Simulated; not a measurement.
System: TaTi.

```xyz
4
Lattice="3.2640 0.0000 0.0000 0.0000 3.2640 0.0000 0.0000 0.0000 6.4307" Properties=species:S:1:pos:R:3 pbc="T T T"
Ta    1.6320    0.0000    5.6399
Ta    0.0000    1.6320    0.7908
Ti    1.6320    0.0000    2.3749
Ti    0.0000    1.6320    4.0558
```

Space group P4/nmm; computed without spin polarisation.

Method: DFT PBEsol, scalar-relativistic, plane waves, PAW.

What will maps of the valence pseudo-density and electron localisation function show?

Answer. Ta–Ta (2.80 Å): ρ is about 0.34 e/Å³ halfway; the ELF is about 0.30 at the midpoint.
Ta–Ti (2.80 Å): ρ at the midpoint is about 0.26 e/Å³; the ELF is about 0.25 at the midpoint (no shared electron pair shows on this line).
Ti–Ti (2.86 Å): ρ is about 0.18 e/Å³ halfway; the ELF is about 0.20 at the midpoint (no shared electron pair shows on this line).

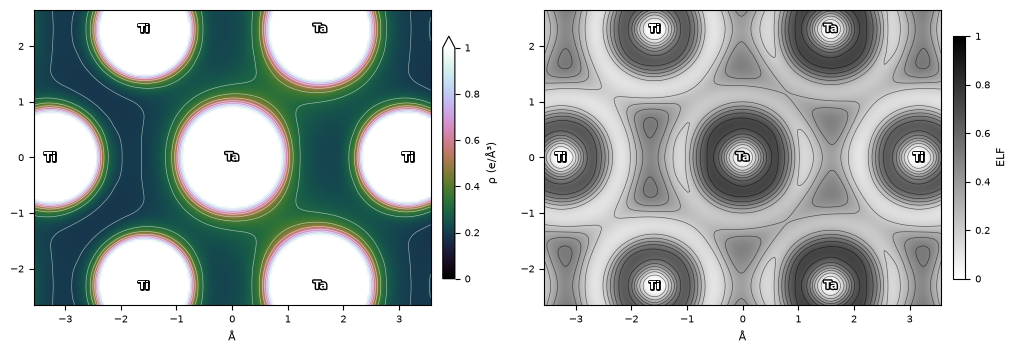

Computed valence pseudo-density and electron localisation function on the (110) plane of the conventional cell, in this order. 

The PBEsol cell relaxation behind this (4 atoms in its input) needed 18 s of wall time on 2 threads of Intel Xeon 6975P-C (Granite Rapids), with a peak memory of 0.57 GiB. The host was shared with other jobs. The program was a development build.
